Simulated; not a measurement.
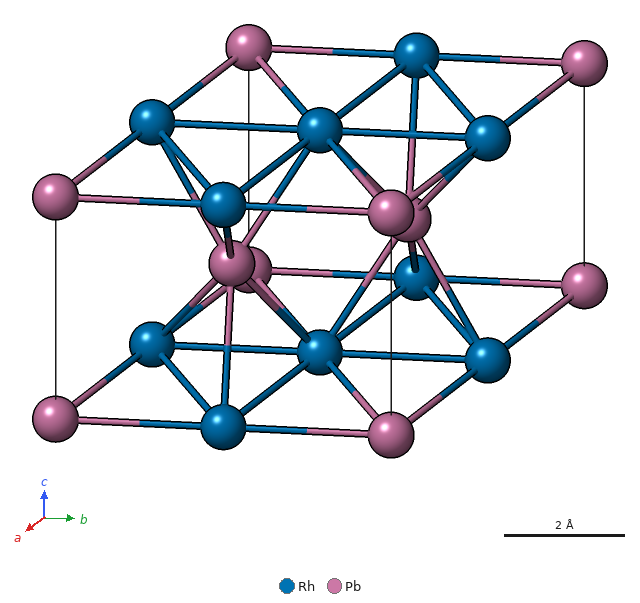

Normal modes of a crystal of RhPb, space group P6/mmm (No. 191), at the zone centre. A ball-and-stick model of the cell of the calculation, seen from a free direction.

Computed with DFT LDA, scalar-relativistic, plane waves, PAW. Settings: plane-wave cutoff 420 eV; k-point mesh 6 × 6 × 8; occupations fermi dirac; smearing width 0.15 eV; no spin polarisation.

The frequencies depend somewhat on the k-mesh and the smearing.

Question: Give the spectrum at this point.

Answer: The calculation's cell holds 6 atoms, so there are 15 optical modes, in 10 levels. The optical modes span B₁u + 2A₂u + 3E₁u + E₂u + E₂g + B₁g + B₂u. One level is unstable (imaginary frequency).

| level | symmetry | frequency (cm⁻¹) | activity |
| --- | --- | --- | --- |
| 1 | B₁u | 77i | silent |
| 2 | A₂u | 57 | infrared-active |
| 3 | E₁u | 75 | infrared-active |
| 4 | E₂u | 103 | silent |
| 5 | E₂g | 116 | Raman-active |
| 6 | E₁u | 126 | infrared-active |
| 7 | B₁g | 139 | silent |
| 8 | E₁u | 197 | infrared-active |
| 9 | A₂u | 198 | infrared-active |
| 10 | B₂u | 230 | silent |

In this calculation the crystal has no gap, so free carriers would screen its infrared response.

The displacement patterns (one member of each degenerate set), 6 of the levels:

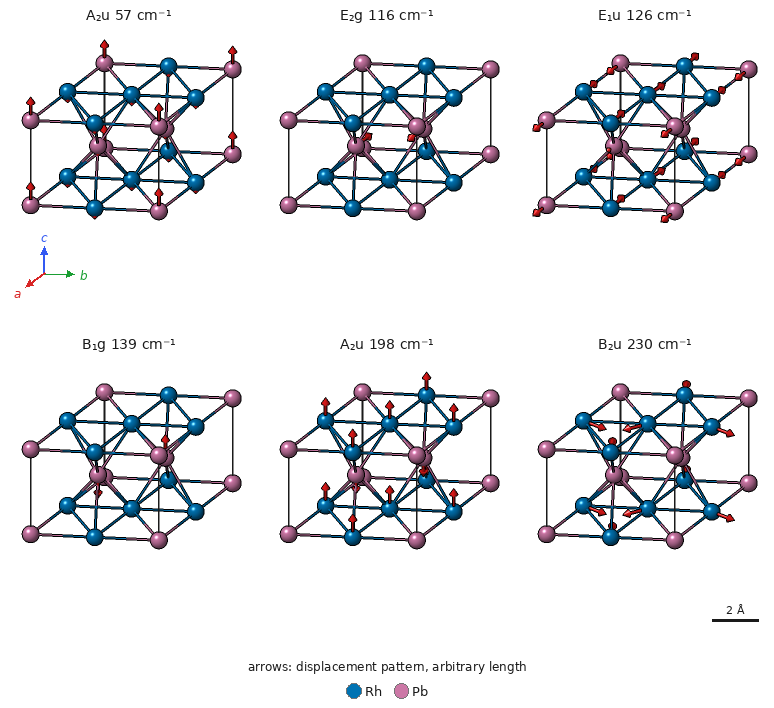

Time and hardware: the LDA phonon run behind this needed 4.1 min of wall time on 2 threads of Arm Neoverse V2, with a peak memory of 1.5 GiB. Command: `dft run input.yaml --threads 2 --pin off --max-ram 6144MiB --backend cpu --events-out ev --progress --plain --runs-dir out`. The host was shared, and the program was a development build.
